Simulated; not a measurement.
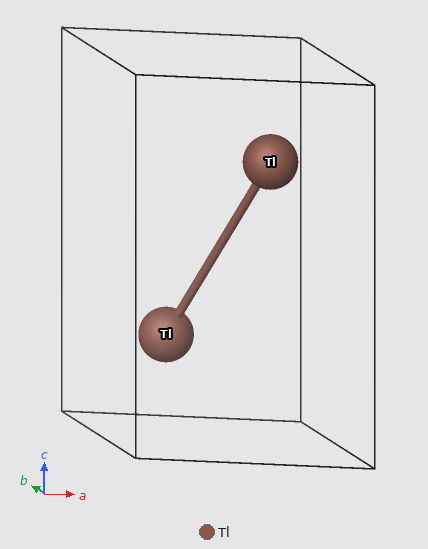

Figure: ball-and-stick view slightly off an axis. The wireframe shows the conventional unit cell.

Cell dimensions are a = 3.456 Å, b = 3.456 Å, c = 5.525 Å, α = 90.00°, β = 90.00°, γ = 120.00°.

What is the number of atoms per cell?

2 (thallium), counting shared atoms by their share.

Which space group does it belong to?

P6_3/mmc (No. 194), with Tl on 2c.

What is the name of this structure type?

Hexagonal close-packed (Mg type).

Is the bonded network molecular, chain-like, layered or three-dimensional?

The bonds build a three-dimensional framework.

Origin of the cell: a measured structure from the Crystallography Open Database. Earlier steps of the study may have refined or changed the cell and positions. The program was used for an electronic-structure calculation on it.

Run time: the PBEsol single point behind this (2 atoms in its input) needed 1.2 s of wall time on one thread (processor not recorded). The program was a development build.
